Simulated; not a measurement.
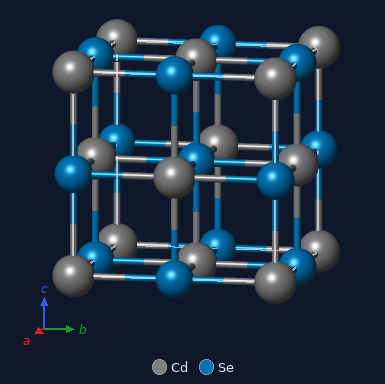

An orthographic ball-and-stick view of the structure, slightly off an axis. The lines enclose the conventional unit cell; boundary atoms appear with their images.

### Which compound is drawn?

CdSe. The cell holds 4 Cd, 4 Se, counting shared atoms by their share.

### State the lattice type.

Face-centred cubic.

### What is Se bonded to?

Each Se has six Cd in an octahedral arrangement.

Its origin is a structure listed in the Materials Project. Earlier steps of the study may have refined or changed the cell and positions. It went into a calculation with the program.

Run time: a run of the PBE single point behind this (2 atoms in its input) took 1.1 s (wall time) on one thread of Arm Neoverse V1. The host was shared with other jobs. The program was a development build.
